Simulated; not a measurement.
Here is a crystal structure:

```cif
data_structure
_symmetry_space_group_name_H-M 'P 1'
_symmetry_Int_Tables_number 1
_cell_length_a 3.8020
_cell_length_b 3.8020
_cell_length_c 4.8360
_cell_angle_alpha 90.000
_cell_angle_beta 90.000
_cell_angle_gamma 90.000
_cell_volume 69.91
loop_
_atom_site_label
_atom_site_type_symbol
_atom_site_fract_x
_atom_site_fract_y
_atom_site_fract_z
_atom_site_occupancy
Sn1 Sn 0.50000 0.00000 0.23850 1
Sn2 Sn 0.00000 0.50000 0.76150 1
O1 O 0.50000 0.50000 0.93797 1
O2 O 0.00000 0.00000 0.00000 1
```

Question: Describe what this structure looks like.

Answer: Its composition is SnO. Space group: Pmm2 (No. 25). Lattice: primitive orthorhombic. In the cell are 2 Sn, 2 O, which makes 2 formula units. The neighbours of Sn are four O at 2.08 to 2.39 Å. The O atoms are each bonded to four Sn in a distorted tetrahedral arrangement at 2.08 to 2.39 Å. The contacts within bonding distance build SnO layers parallel to (001).

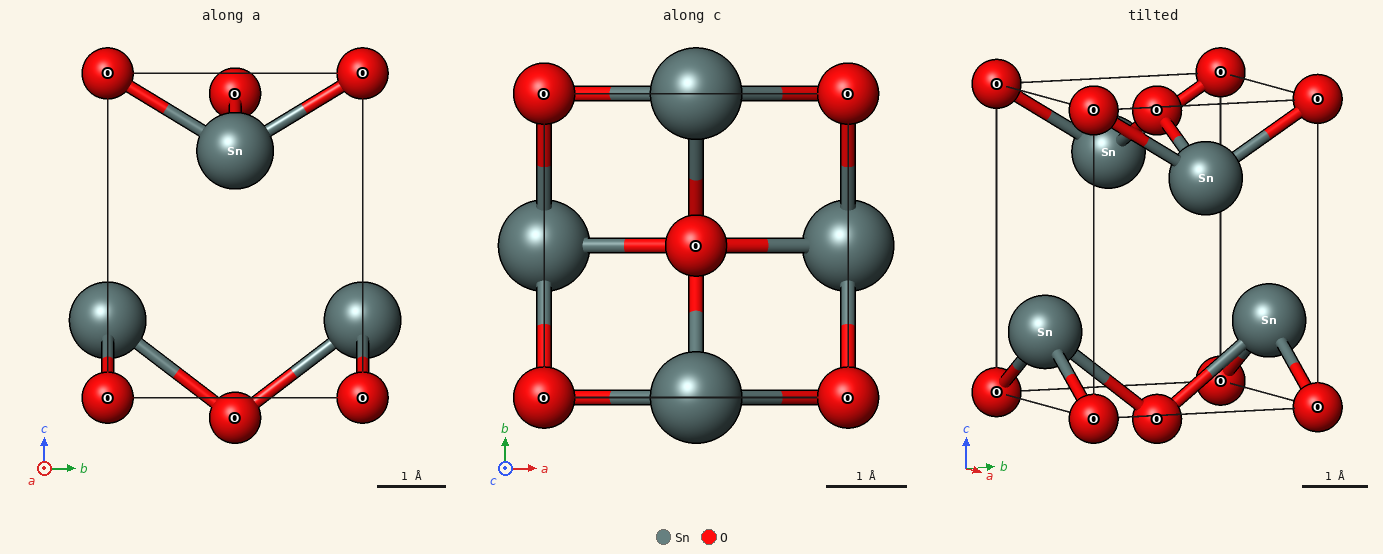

View along the a axis, along the c axis and slightly off an axis, drawn as a ball-and-stick model. The frame is the conventional unit cell; atoms at its boundary are shown with their periodic copies.

Its origin is a structure as deposited in the Crystallography Open Database. The cell was then strained or its atoms displaced on purpose. The program was used for an electronic-structure calculation on it.

At this level of theory the cell isn't at rest (forces up to 1.9 eV/Å), so its distances can differ from those at equilibrium, the more so the softer the solid.

Run time: the LDA single point behind this (4 atoms in its input) took 2.6 s on one thread of Intel Xeon 6975P-C (Granite Rapids), with a peak memory of 0.38 GiB. The command was `dft run input.yaml --threads 1 --pin off --max-ram 2560MiB --backend cpu --events-out ev --progress --plain --runs-dir out`. The host was shared, so the time is rough. The program was a development build.
